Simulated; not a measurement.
System: rocksalt BaS, space group Fm-3m, 2 atoms in the primitive cell.

Space group Fm-3m (No. 225). a = 6.388 Å, b = 6.388 Å, c = 6.388 Å, α = 90.00°, β = 90.00°, γ = 90.00°
| atom | site | symmetry | x | y | z |
| --- | --- | --- | --- | --- | --- |
| Ba | 4a | m-3m | 0.0000 | 0.0000 | 0.0000 |
| S | 4b | m-3m | 0.5000 | 0.0000 | 0.0000 |

Method: r2SCAN, all-electron LAPW, no spin polarisation, no spin-orbit coupling, 7×7×7 k mesh.

What will the band structure and density of states look like? The path is Γ–X–W–K–Γ–L–U–W.

The bands leave a gap. The gap along this path is 2.55 eV and indirect, from the valence-band top at Γ to the conduction-band bottom at X; the smallest direct gap is 2.66 eV, at X. Three bands meet at the valence-band top at Γ: it is triply degenerate (spin aside). The direct gaps are 4.19 eV at K, 2.66 eV at X and 4.19 eV at U. Within the window shown, the tallest peak of the filled states lies 0.6 eV under the valence-band top, at about 5.1 states per eV and cell.

Spin-orbit coupling is left out, which matters for Ba. LDA, GGA and most meta-GGA functionals understate gaps.

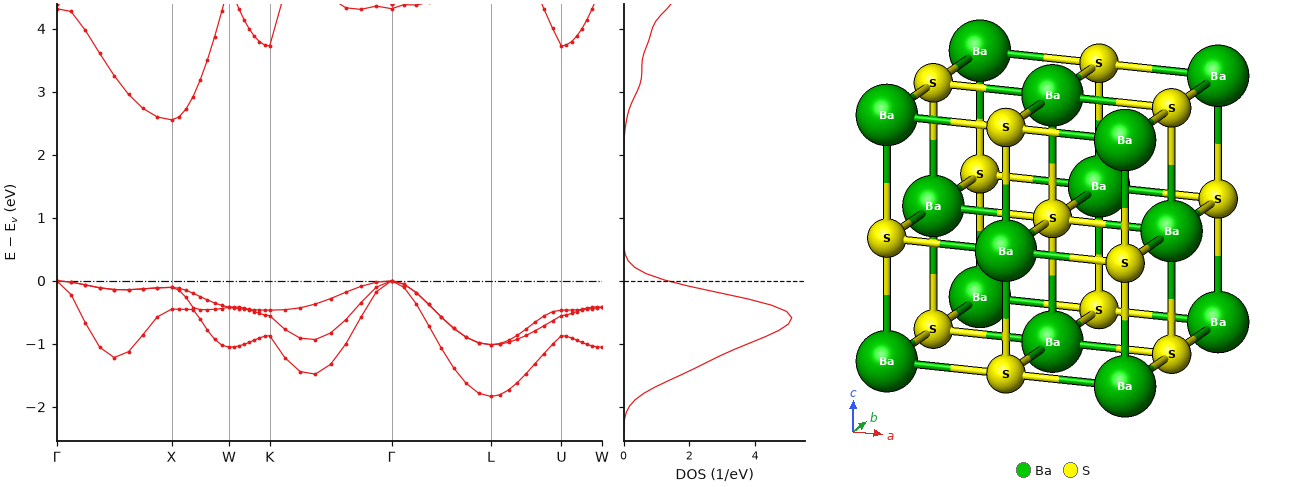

Band structure and density of states, beside the structure. Energies are counted from the top of the valence band. The path runs straight from each named point to the next. The DOS curve is built from the levels of the k mesh with Gaussians 0.55 eV wide, which also blur the band edges; ripples of that width can come from the mesh.

Run time: the r2SCAN band structure behind this (2 atoms in its input) took 9.5 s of wall time on one thread of Arm Neoverse V1. The command was `dft run input.yaml --threads 1 --pin off --max-ram 3072MiB --backend cpu --events-out ev --progress --plain --runs-dir out`. The host was shared with other jobs. The program was a development build.
